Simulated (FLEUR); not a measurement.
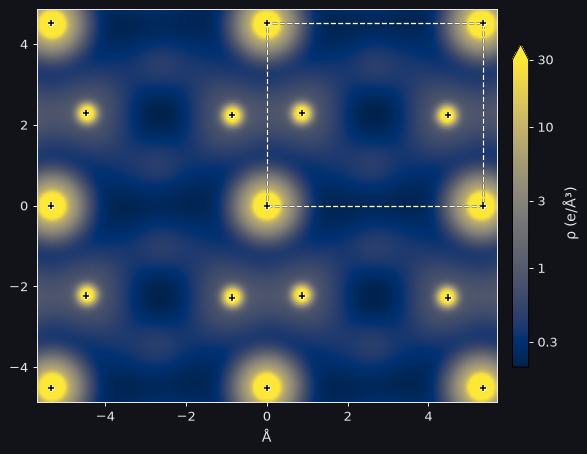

The electron density on a plane through atoms (crosses mark nuclei in the plane).

Computed with Kohn-Sham DFT of a periodic cell, PBEsol, all-electron in FLEUR.

Candidates:
A. Cl, a = 6.29 Å, b = 4.50 Å, c = 8.21 Å, α = 90.00°, β = 90.00°, γ = 90.00°. Space group Cmce.
B. NbB2, a = 5.35 Å, b = 3.09 Å, c = 3.31 Å, α = 90.00°, β = 90.00°, γ = 90.00°. Space group P1; changed on purpose from its base cell (atoms moved at random by about 0.05 A); not relaxed (largest force 0.9 eV/Å).
C. K2S, a = 7.41 Å, b = 7.41 Å, c = 7.41 Å, α = 90.00°, β = 90.00°, γ = 90.00°. Space group Fm-3m; a cell that goes back to a database of computed crystals (as listed there, or changed since), not necessarily the ambient phase.

### Which system is this?

Candidate B: NbB2 on the (011) plane of the standardised cell, which holds Nb and B. B–B (1.73 Å): ρ is about 0.84 e/Å³ halfway. Nb–B (2.39 Å): the density is about 0.42 e/Å³ at the midpoint.

Wall time of the runs: PBEsol single point (2 runs, 3 atoms), 32 s to 5.1 min each; PBEsol band structure (4 atoms), 13 min. They ran on 4 MPI ranks of AMD EPYC 9R45 (Zen 5) or Arm Neoverse V1. The times give a sense of scale, and aren't a controlled comparison. The hosts were shared, so the times are rough.
